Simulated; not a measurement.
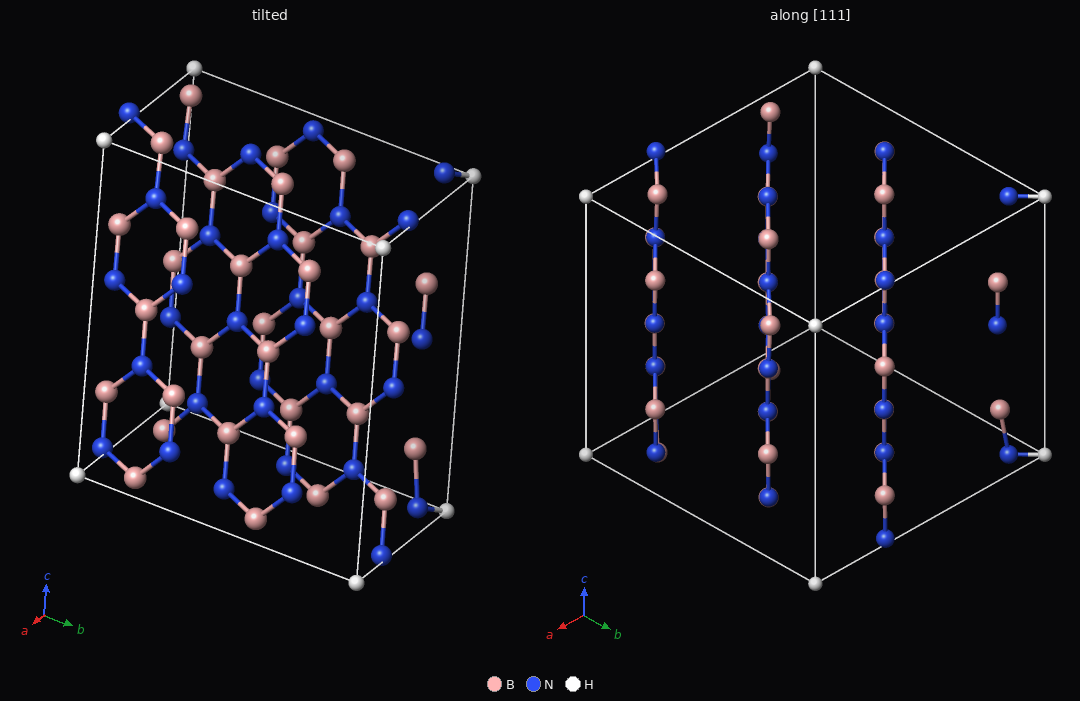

The figure gives a ball-and-stick picture of the atoms, viewed slightly off an axis and along [111]. The simulation cell is drawn as a box. Cell: a = 7.964 Å, b = 7.964 Å, c = 8.684 Å, α = 105.79°, β = 105.79°, γ = 114.00°.

The solid is B$_{24}$HN$_{24}$. There is no symmetry operation other than the lattice translations (P1). Cell content: 24 B, 1 H, 24 N, that is 1 formula unit. B is coordinated by three N in a distorted trigonal planar arrangement at about 1.4 to 1.5 Å. Each H is bonded to one N at about 1.1 Å. The contacts within bonding distance build BN and B12HN12 layers parallel to (1-10).

The structure comes from a structure listed in the Materials Project, repeated into a supercell with a point defect put in. The atoms were relaxed in a fixed cell with the program, DFT PBE+D3(BJ), scalar-relativistic, plane waves, PAW.

Timing: the PBE+D3(BJ) relaxation behind this (49 atoms in its input) took 4 min on 4 threads of Arm Neoverse V1, with a peak memory of 1.4 GiB. The host was shared, and the program was a development build.
